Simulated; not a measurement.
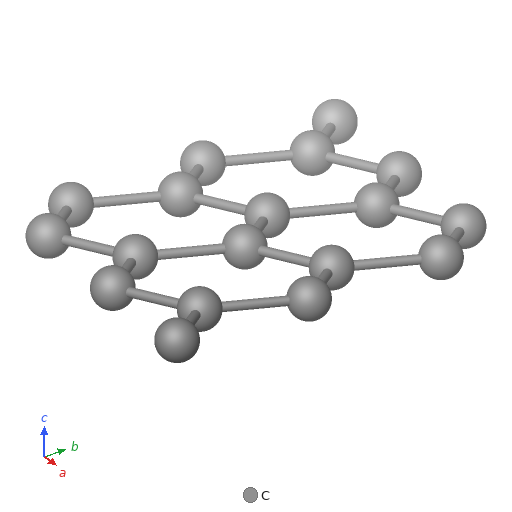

System: C (a slab or sheet, periodic in two directions). The picture shows the slab (repeated in the plane, vacuum cut away).

Starting cell:
```xyz
2
Lattice="2.4657 0.0000 0.0000 -1.2329 2.1354 0.0000 0.0000 0.0000 26.0032" Properties=species:S:1:pos:R:3 pbc="T T T"
C     1.2328    0.7118   13.0016
C     0.0000    1.4236   13.0016
```

One of the inputs:
```
crystal:
  lattice:
    - [2.4657190382, 0.0, 0.0]
    - [-1.2328595191, 2.1353753257, 0.0]
    - [0.0, 0.0, 32.6000015684]
  atoms:
    - { symbol: C, position: [0.6666666667, 0.3333333333, 0.4493864935] }
    - { symbol: C, position: [0.3333333333, 0.6666666667, 0.4493865055] }
    - { symbol: C, position: [0.0, 0.0, 0.5506134945] }
    - { symbol: C, position: [0.6666666667, 0.3333333333, 0.5506135065] }
  periodic: [true, true, false]
basis:
  ecutwfc: 420
kpoints:
  mp_grid: { grid: [18, 18, 1] }
  band_path:
    path:
      - [0, 0, 0]
      - [0.5, 0, 0]
      - [0.3333333333333, 0.3333333333333, 0]
      - [0, 0, 0]
    npoints: 8
hamiltonian:
  xc: pbe
  dispersion: d3bj
scf:
  occupations: { method: gaussian, width: 0.1 }
output:
  forces: true
  stress: true
  eigenvalues: true
  write_density: true
  write_potential: true
  elf: true
  volumetric_format: npy
relax:
  adjacent_minimum: "off"
  f_tol: 0.01
  max_steps: 50
  constraints: [{ sites: [0, 2], fix: xy }]
```

Run as:
```bash
dft run input.yaml --threads 1 --pin off --max-ram 2560MiB --backend cpu --events-out ev --progress --plain --runs-dir out
```

Method: two copies of the given sheet stacked at its own cell, the upper one shifted in fractions of a and b and turned or not by 180 degrees, heights relaxed, the binding energy counts from two free sheets, negative where bound, plane waves with PAW datasets, Γ-centred k mesh. Level: PBE with D3(BJ), no spin polarisation.

| setting | value |
| --- | --- |
| wave cutoff | 420 eV |
| k mesh | 18×18×1 |
| occupations | Gaussian |
| smearing width | 0.1 eV |
| boundary | isolated |

Predict the binding energy of the bilayer in each stacking. The cases: shift (0, 0); shift (0.333, 0.667); shift (0.5, 0).

The lowest is shift (0.333, 0.667), at −18.86 meV/Å²; the next, shift (0.5, 0), is 0.31 meV/Å² higher.

```json
{"stacking": "shift (0, 0)", "binding energy of the bilayer (meV/Å²)": "-16.24", "distance between centres (Å)": "3.577"}
{"stacking": "shift (0.333, 0.667)", "binding energy of the bilayer (meV/Å²)": "-18.86", "distance between centres (Å)": "3.412"}
{"stacking": "shift (0.5, 0)", "binding energy of the bilayer (meV/Å²)": "-18.55", "distance between centres (Å)": "3.419"}
```

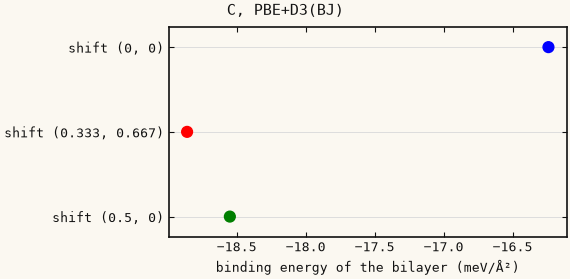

Caveats: a crossing between the sampled k points may be missed; the gap is small or closes, and spin-orbit coupling could change it; symmetry narrowed by constraints; xc potential rough in thin density.

Wall-clock times: PBE+D3(BJ) cell relaxation (2 atoms), 47 s; PBE+D3(BJ) relaxation (3 runs, 4 atoms), 2.3 to 7.1 min each. They ran on one thread of Intel Xeon at 2.5 GHz (Skylake/Cascade Lake). This isn't a like-for-like benchmark. The hosts were shared with other jobs. The program was a development build.
